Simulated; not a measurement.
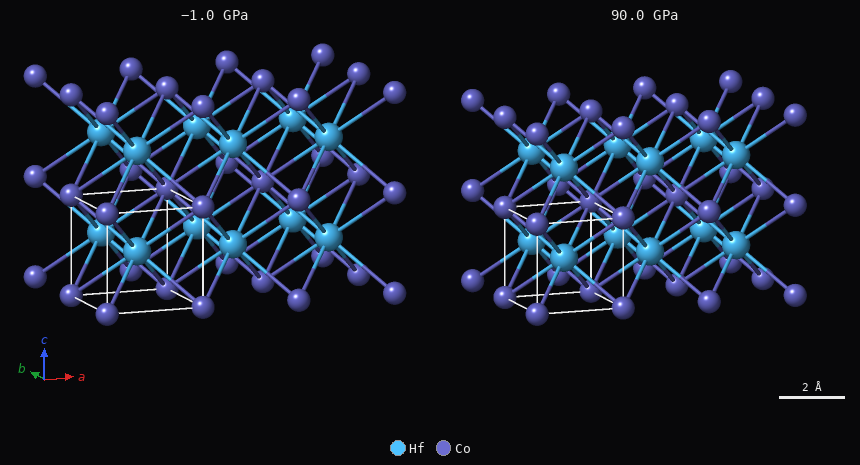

A crystal of HfCo (set up in Pm-3m), relaxed (cell and atoms) at several target pressures. The picture shows the first and the last member. A ball-and-stick model of the cell of the calculation, repeated 3 × 2 × 2 with one cell outlined, seen slightly off an axis.

Computed with an electronic-structure code: DFT PBE, scalar-relativistic, plane waves, PAW. Settings: plane-wave cutoff 420 eV; k-point mesh 14 × 14 × 14; occupations gaussian; smearing width 0.1 eV; collinear spin; cell and atoms relaxed; force threshold 0.008 eV/Å.

```
pressure (GPa)  volume (Å³/atom)  a (Å)
          −1.0            16.011  3.176
           0.0            15.905  3.168
           1.0                 ?      ?
           4.0            15.510  3.142
          12.0            14.849  3.097
          25.0            13.910  3.030
          50.0            12.786  2.946
          90.0            11.583  2.851
```

**One row is withheld. What does the calculation give there?**

Murnaghan's form V = V₀(1 + B′P/B₀)^(−1/B′), with V₀ = 15.905 Å³ from the row at zero pressure, fits the other rows with B₀ = 147 GPa and B′ = 3.76 (largest miss 0.037 Å³). At 1.0 GPa it gives 15.905 × (1 + 3.76 × 1.0/147)^(−1/3.76) = 15.799 Å³ per atom. The calculation gives 15.802 Å³/atom (a = 3.162 Å). The estimate is 0.003 Å³/atom too low. From the first member to the last: Hf–Hf 3.176 → 2.851 Å, Co–Hf 2.750 → 2.469 Å.

The whole series:

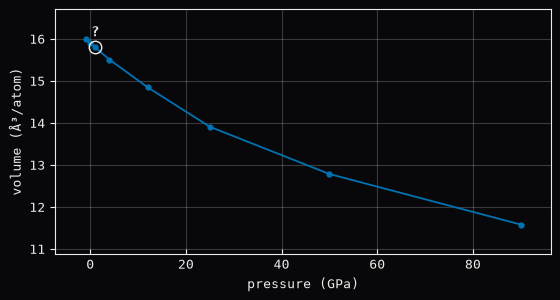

The cells carry a magnetic moment (1.0 to 0.0 μB per cell, summed over the sites, first to last member); only the order that this cell allows was tried.

Timing: 8 of the runs behind this (inputs of 2 atoms) took 26 to 62 s of wall time each (median 50 s), on one thread of Intel Xeon Platinum 8259CL (Skylake/Cascade Lake), where recorded. Among them: PBE cell relaxation, 62 s. Launch command of the longest: `dft run input.yaml --threads 1 --pin off --max-ram 2560MiB --backend cpu --events-out ev --progress --plain --runs-dir out`. Some hosts were shared, so the times are rough. The program was a development build.
